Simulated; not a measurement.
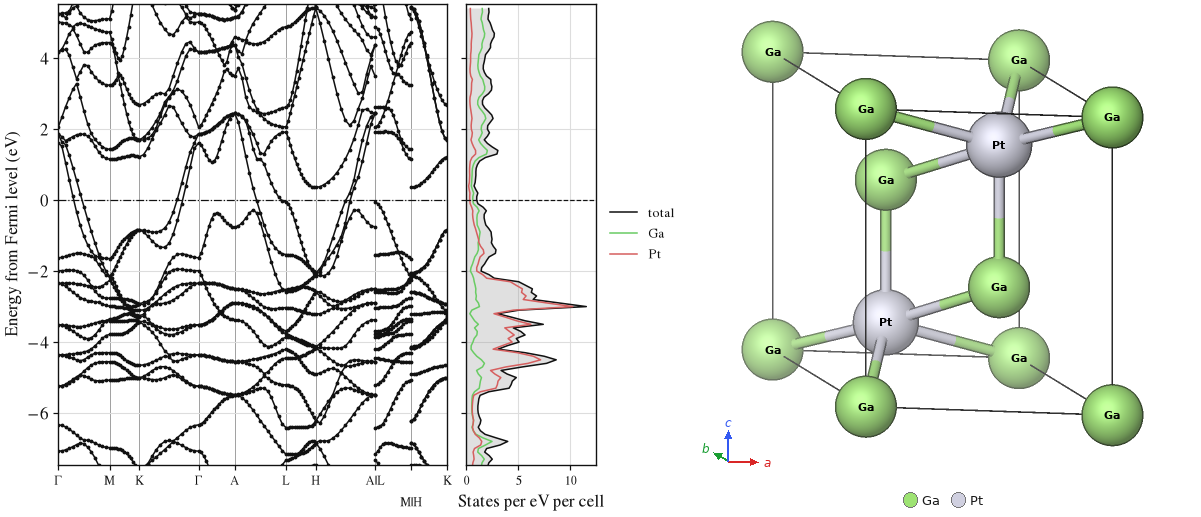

Band structure and density of states, beside the structure. Energies are counted from the Fermi level. The partial curves are projected on Löwdin-orthogonalised atomic shells.

System: Ga3Pt2, space group P-3m1, 5 atoms in the cell.

```cif
data_structure
_symmetry_space_group_name_H-M 'P-3m1'
_symmetry_Int_Tables_number 164
_cell_length_a 4.2996
_cell_length_b 4.2996
_cell_length_c 5.3086
_cell_angle_alpha 90.000
_cell_angle_beta 90.000
_cell_angle_gamma 120.000
_cell_volume 84.99
loop_
_atom_site_label
_atom_site_type_symbol
_atom_site_symmetry_multiplicity
_atom_site_Wyckoff_symbol
_atom_site_fract_x
_atom_site_fract_y
_atom_site_fract_z
_atom_site_occupancy
Ga1 Ga 1 a 0.00000 0.00000 0.00000 1
Ga2 Ga 2 d 0.33333 0.66667 0.64365 1
Pt1 Pt 2 d 0.33333 0.66667 0.16509 1
```

Computed with an electronic-structure code: DFT PBE, scalar-relativistic, plane waves, PAW, no spin polarisation, 12×12×8 k mesh, Gaussian smearing of 0.1 eV.

Q: Metal, semiconductor or insulator?

A: A metal: 2 bands cross the Fermi level along this path.

Q: Which levels at A lie nearest to the Fermi level?

A: At A the nearest levels lie 0.76 eV below and 2.44 eV above the Fermi level.

Spin-orbit coupling is left out, which matters for Pt.

The PBE single point behind this (5 atoms in its input) took 2.6 min of wall time on one thread of Intel Xeon Platinum 8259CL (Skylake/Cascade Lake), with a peak memory of 0.88 GiB. Launch command: `dft run input.yaml --threads 1 --pin off --max-ram 2560MiB --backend cpu --events-out ev --progress --plain --runs-dir out`. The host was shared with other jobs. The program was a development build.
